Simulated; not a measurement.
# AlN: a failed or faulty run and its cure

System: AlN (8 atoms in the cell).
Method of run 1: DFT, PBEsol, plane waves, PAW, no spin polarisation.

The structure derives from an entry of the Crystallography Open Database. Some settings of this run were made unusual or wrong on purpose. Text and figures count atoms from 1; the logs count them from 0 in places.

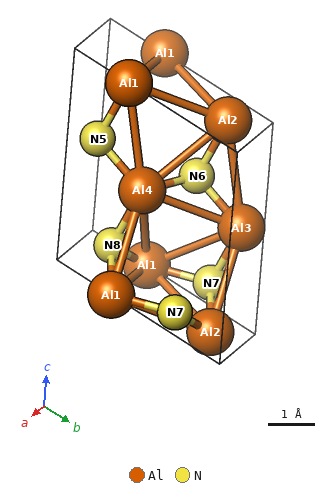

The input geometry (ball-and-stick view of the cell of the calculation, seen slightly off an axis; atoms are numbered from 1 in the order of the input).

Input, run 1:
```yaml
crystal:
  lattice:
    - [-2.49095412, 0.0, 0.0]
    - [0.0, 4.31445909, 0.0]
    - [1.24547706, -2.15722955, -3.98673324]
  atoms:
    - { symbol: Al, position: [0.9944285308, 0.3325792953, 0.9984919239] }
    - { symbol: Al, position: [0.4944285308, 0.8325792953, 0.9984919239] }
    - { symbol: Al, position: [0.2540633931, 0.9159126286, 0.4984919239] }
    - { symbol: Al, position: [0.7540633931, 0.4159126286, 0.4984919239] }
    - { symbol: "N", position: [0.812558627, 0.1415873714, 0.6165080761] }
    - { symbol: "N", position: [0.312558627, 0.6415873714, 0.6165080761] }
    - { symbol: "N", position: [0.0539494491, 0.7249207047, 0.1165080761] }
    - { symbol: "N", position: [0.5539494491, 0.2249207047, 0.1165080761] }
basis:
  ecutwfc: 420
kpoints:
  mp_grid: { grid: [8, 8, 8] }
hamiltonian:
  xc: pbesol
scf:
  occupations: { method: gaussian, width: 0.05 }
  max_iter: 75
output:
  forces: true
  eigenvalues: true
  stress: true
```

Command:
```bash
dft run input.yaml --threads 2 --pin off --max-ram 5120MiB --backend cpu --events-out ev --progress --plain --runs-dir out
```

Hardware: 2 threads of Intel Xeon @ 2.70GHz, 189 GiB of memory available, shared host.

Output, shortened to warnings, some set-up lines, iterations and results (run 1):
```
Basis set: ecut = 420 eV, 819 PW (Γ), exchange–correlation on 36×60×64 points (8 copies of the dense FFT grid, shifted against one another)
Symmetry: 4 space group operations
k-points: 150 of 512 (time reversal used)
Initial density: superposition of atomic densities (neutral atoms: chi_scale 0, normalization atom), corrected by the library's trained network
[...]
SCF iter   1: F=—  HF=-3588.924128 eV  |F-HF|=—  |Δ(HF+E_count)|=         —  Δρ=4.22e-2  dr2=5.19e-1  ethr=1.77e-3  ⟨swp⟩=8.7  Hψ=25554  notcnv=0  defer=74
SCF iter   2: F=—  HF=-3588.704350 eV  |F-HF|=—  |Δ(HF+E_count)|=   2.20e-1  Δρ=1.08e-2  dr2=3.49e-2  ethr=1.62e-3  ⟨swp⟩=3.2  Hψ=7714  notcnv=0  defer=551
SCF iter   3: F=—  HF=-3588.679987 eV  |F-HF|=—  |Δ(HF+E_count)|=   2.44e-2  Δρ=2.53e-3  dr2=1.72e-3  ethr=1.09e-4  ⟨swp⟩=3.1  Hψ=6124  notcnv=0  defer=402
SCF iter   4: F=—  HF=-3588.678413 eV  |F-HF|=—  |Δ(HF+E_count)|=   1.57e-3  Δρ=1.19e-4  dr2=2.47e-6  ethr=5.37e-6  ⟨swp⟩=2.5  Hψ=5434  notcnv=0  defer=401
SCF iter   5: F=—  HF=-3588.678431 eV  |F-HF|=—  |Δ(HF+E_count)|=   1.75e-5  Δρ=1.95e-5  dr2=1.11e-7  ethr=7.71e-9  ⟨swp⟩=2.5  Hψ=5792  notcnv=0  defer=401
SCF iter   6: F=-3588.678431 eV  HF=-3588.678431 eV  |F-HF|=1.43e-9  |Δ(HF+E_count)|=   4.12e-8  Δρ=3.03e-6  dr2=2.26e-9  ethr=3.13e-10  ⟨swp⟩=12.7  Hψ=19135  notcnv=0
SCF 1 converged in 6 iterations: F = -3588.678431 eV  dr2 = 2.26e-9
SCF converged after 6 iterations
Free energy (F): -3588.678431 eV
Harris-Foulkes:  -3588.678431 eV  (|F-HF|=1.43e-9)
Internal energy: -3588.678431 eV  (E = F + TS)
E sigma→0 (E₀):  -3588.678431 eV
Fermi energy:    19.124643 eV
--- Per-component energies (eV) ---
  E_band       = 313.853626
  E_kinetic    = 794.440226
  E_local      = -637.817085  (includes V_loc(G=0)·N_el)
  E_nonlocal   = 273.413472
  E_hartree    = 242.463575
  E_xc         = -442.965105
  E_vxc        = -479.384656  (∫ρ·V_xc dr)
  E_paw        = -2339.662395  (= ΣΔE_a)
  E_vpaw       = -121.724714  (= ΣTr[D̂ρ^β])
  E_aug_tail   = 0.000406  (compensation charges beyond the density's cutoff)
  E_ewald      = -1478.740476
  E_core_change = 0.188951  (= ΣΔE_core)
  E_smearing   = -0.000000  (= −TS)
  E_closure    = -0.000000  (closes the sum)
  Σ components = -3588.678431   (vs F -3588.678431, Δ=0.00e0)
--- Forces (eV/Å), atoms counted from 1 ---
  atom   1  Al    -0.06953245     0.00287144    -0.64999301
  atom   2  Al    -0.06953245     0.00287144    -0.64999301
  atom   3  Al     0.06953245    -0.00287144    -0.64999301
  atom   4  Al     0.06953245    -0.00287144    -0.64999301
  atom   5  N     -0.10818257     0.00183943     0.65002975
  atom   6  N     -0.10818257     0.00183943     0.65002975
  atom   7  N      0.10818257    -0.00183943     0.65002975
  atom   8  N      0.10818257    -0.00183943     0.65002975
  max |Σ_I F_I| component: 1.47e-4 eV/Å
--- Stress (GPa, compression-positive) ---
      481.742180      -0.951265       0.000000
       -0.951252     481.762992      -0.000000
        0.000000      -0.000000     442.595042
  P = ⅓ Tr σ = 468.7001 GPa (4687.001 kbar)
```

What went wrong, and how is the input to be mended?

This input holds a deliberate fault: a lattice far too small (`crystal.lattice`). The atoms are squeezed together and the pressure is enormous. The run converged all the same; its numbers are those of the faulty input and shouldn't be used.

A run of the same system that converges differs from this input as follows (lines with − go, lines with + come):
```diff
-    - [-2.49095412, 0.0, 0.0]
-    - [0.0, 4.31445909, 0.0]
-    - [1.24547706, -2.15722955, -3.98673324]
+    - [-3.1136926464, 0.0, 0.0]
+    - [0.0, 5.3930738627, 0.0]
+    - [1.5568463232, -2.6965369313, -4.9834165464]
-  max_iter: 75
```

Output, shortened to warnings, some set-up lines, iterations and results (run 2):
```
Basis set: ecut = 420 eV, 1629 PW (Γ), exchange–correlation on 48×80×80 points (8 copies of the dense FFT grid, shifted against one another)
Symmetry: 4 space group operations
k-points: 150 of 512 (time reversal used)
Initial density: superposition of atomic densities (neutral atoms: chi_scale 0, normalization atom), corrected by the library's trained network
[...]
SCF iter   1: F=—  HF=-3623.857713 eV  |F-HF|=—  |Δ(HF+E_count)|=         —  Δρ=1.03e-2  dr2=9.49e-2  ethr=1.77e-3  ⟨swp⟩=6.6  Hψ=20512  notcnv=0  defer=24
SCF iter   2: F=—  HF=-3623.830079 eV  |F-HF|=—  |Δ(HF+E_count)|=   2.76e-2  Δρ=1.35e-3  dr2=1.68e-3  ethr=2.97e-4  ⟨swp⟩=2.9  Hψ=7575  notcnv=0  defer=518
SCF iter   3: F=—  HF=-3623.829745 eV  |F-HF|=—  |Δ(HF+E_count)|=   3.34e-4  Δρ=4.84e-4  dr2=1.04e-4  ethr=5.25e-6  ⟨swp⟩=2.8  Hψ=5773  notcnv=0  defer=369
SCF iter   4: F=—  HF=-3623.829739 eV  |F-HF|=—  |Δ(HF+E_count)|=   6.62e-6  Δρ=1.69e-5  dr2=8.40e-8  ethr=3.26e-7  ⟨swp⟩=1.3  Hψ=3481  notcnv=0  defer=369
SCF iter   5: F=—  HF=-3623.829798 eV  |F-HF|=—  |Δ(HF+E_count)|=   5.93e-5  Δρ=4.55e-6  dr2=7.12e-9  ethr=2.62e-10  ⟨swp⟩=2.0  Hψ=5481  notcnv=0  defer=369
SCF iter   6: F=-3623.829798 eV  HF=-3623.829798 eV  |F-HF|=2.51e-10  |Δ(HF+E_count)|=  8.46e-10  Δρ=7.02e-7  dr2=3.55e-10  ethr=2.22e-11  ⟨swp⟩=6.0  Hψ=13293  notcnv=0
SCF 1 converged in 6 iterations: F = -3623.829798 eV  dr2 = 3.55e-10
SCF converged after 6 iterations
Free energy (F): -3623.829798 eV
Harris-Foulkes:  -3623.829798 eV  (|F-HF|=2.51e-10)
Internal energy: -3623.829798 eV  (E = F + TS)
E sigma→0 (E₀):  -3623.829798 eV
Fermi energy:    9.089725 eV
--- Per-component energies (eV) ---
  E_band       = 57.079551
  E_kinetic    = 635.003657
  E_local      = -892.272339  (includes V_loc(G=0)·N_el)
  E_nonlocal   = 222.538561
  E_hartree    = 307.422992
  E_xc         = -402.760584
  E_vxc        = -429.857143  (∫ρ·V_xc dr)
  E_paw        = -2310.959031  (= ΣΔE_a)
  E_vpaw       = -93.179523  (= ΣTr[D̂ρ^β])
  E_aug_tail   = 0.000376  (compensation charges beyond the density's cutoff)
  E_ewald      = -1182.992381
  E_core_change = 0.188951  (= ΣΔE_core)
  E_smearing   = -0.000000  (= −TS)
  E_closure    = 0.000000  (closes the sum)
  Σ components = -3623.829798   (vs F -3623.829798, Δ=0.00e0)
--- Forces (eV/Å), atoms counted from 1 ---
  atom   1  Al    -0.08211085     0.00099924     0.00147412
  atom   2  Al    -0.08211085     0.00099924     0.00147412
  atom   3  Al     0.08211085    -0.00099924     0.00147412
  atom   4  Al     0.08211085    -0.00099924     0.00147412
  atom   5  N      0.03816270     0.00036749    -0.00146556
  atom   6  N      0.03816270     0.00036749    -0.00146556
  atom   7  N     -0.03816270    -0.00036749    -0.00146556
  atom   8  N     -0.03816270    -0.00036749    -0.00146556
  max |Σ_I F_I| component: 3.42e-5 eV/Å
--- Stress (GPa, compression-positive) ---
        0.002973       0.051436       0.000000
        0.051444       0.021156       0.000000
        0.000000       0.000000       0.018637
  P = ⅓ Tr σ = 0.0143 GPa (0.143 kbar)
```

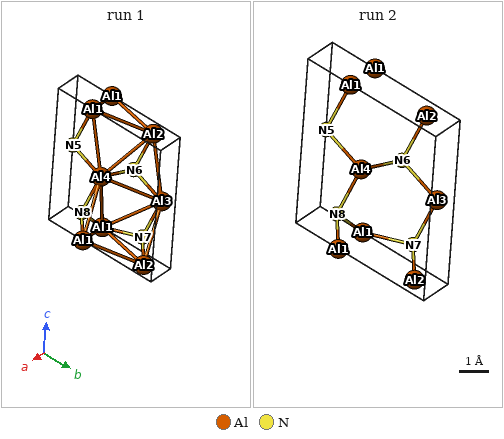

The two input geometries at one scale (ball-and-stick view of the cell of the calculation, seen slightly off an axis). The atoms keep their places relative to the cell (all moves are under 0.005 Å). Cell: a 2.491 → 3.114 Å (+25.0 %), b 4.314 → 5.393 Å (+25.0 %), c 4.701 → 5.876 Å (+25.0 %). Volume +95.3 %. Among the contacts that change: Al1–Al1 2.491 → 3.114 Å, Al1–Al3 2.470 → 3.088 Å, Al1–N5 1.523 → 1.904 Å, Al1–N7 1.513 → 1.891 Å.

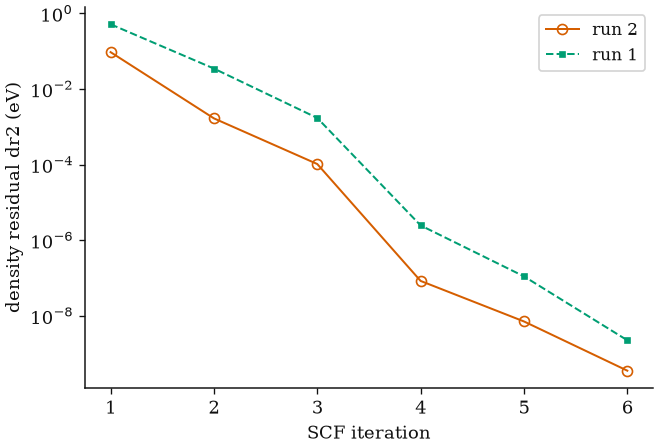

Convergence of the two runs: density residual dr2 against the SCF iteration. Run 2 takes 6 iterations in all, and run 1 takes 6.

The two runs side by side:

```csv
quantity,run 1,run 2
outcome,converged,converged
free energy per atom (eV),−448.5848,−452.9787
gap on the mesh (eV),5.06,4.09
pressure (GPa),468.70,0.01
volume per atom (Å³),5.36,10.46
largest force (eV/Å),0.659,0.082
SCF iterations,6,6
irreducible k-points,150,150
plane waves at Γ,819,1629
wall time (shared host),7.4 s,13 s
```

With the same functional and potentials, run 2 lies 4393.9 meV per atom lower. The gap on the mesh goes from 5.06 to 4.09 eV. The pressure goes from 468.70 to 0.01 GPa. The largest force goes from 0.659 to 0.082 eV/Å. The volume per atom goes from 5.36 to 10.46 Å³. The number of SCF iterations is the same. The plane waves at Γ go from 819 to 1629. On the same kind of shared host run 2 took about 1.7 times as long.
